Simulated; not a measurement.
System: MoS2, space group P2_1/m, close to Cmcm, 6 atoms in the cell.

Space group P2_1/m (No. 11). a = 3.142 Å, b = 12.324 Å, c = 3.169 Å, α = 90.00°, β = 119.14°, γ = 90.00°
```tsv
atom	site	symmetry	x	y	z
Mo	2e	m	0.3333	0.2500	0.6667
S	4f	1	0.3333	0.6230	0.6667
```

PBEsol, built-in PAW, no spin polarisation, no spin-orbit coupling, 8×8×2 k mesh, 420 eV cutoff, Fermi-Dirac smearing of 0.05 eV.

What will the band structure look like? The path is Γ–Y–H–C–E–M1–A–X–H1|M–D–Z|Y–D.

The bands leave a gap. The gap along this path is 1.04 eV and indirect, from the valence-band top at Γ to the conduction-band bottom at H; the smallest direct gap is 1.65 eV, at H. Points of the k mesh off the path narrow it to 0.93 eV. At M1 the lowest conduction band lies only 0.01 eV higher. The top valence level at Γ is a single band, not degenerate (spin aside). The top valence band spans 1.7 eV and the lowest conduction band 1.0 eV. The direct gaps are 2.87 eV at X, 2.93 eV at Y and 2.85 eV at C.

Spin-orbit coupling is left out, which matters for Mo. The PAW data sets were made with another functional. The cell is under a strain of −2 % (shear). LDA, GGA and most meta-GGA functionals understate gaps. In reduced coordinates of the cell that was run, Y is (−0.5, 0.5, 0), H is (−0.667, 0.327, 0), C is (−0.5, 0, 0), E is (−0.5, 0, −0.5), M1 is (−0.333, −0.327, −0.5), A is (0, −0.5, −0.5), X is (0, −0.5, 0), H1 is (−0.333, −0.327, 0), M is (−0.667, 0.327, −0.5), D is (−0.5, 0.5, −0.5) and Z is (0, 0, −0.5).

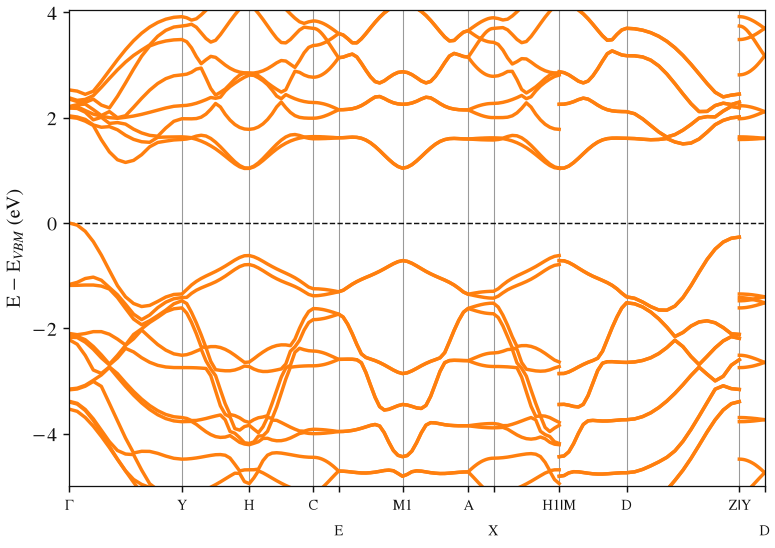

Band structure. Energies are counted from the top of the valence band.

The PBEsol band structure behind this (6 atoms in its input) took 31 s (wall time) on 2 threads of Intel Xeon at 2.5 GHz (Skylake/Cascade Lake), with a peak memory of 0.6 GiB. Command: `dft run input.yaml --threads 2 --pin off --max-ram 5632MiB --backend cpu --events-out ev --progress --plain --runs-dir out`. The host was shared with other jobs. The program was a development build.
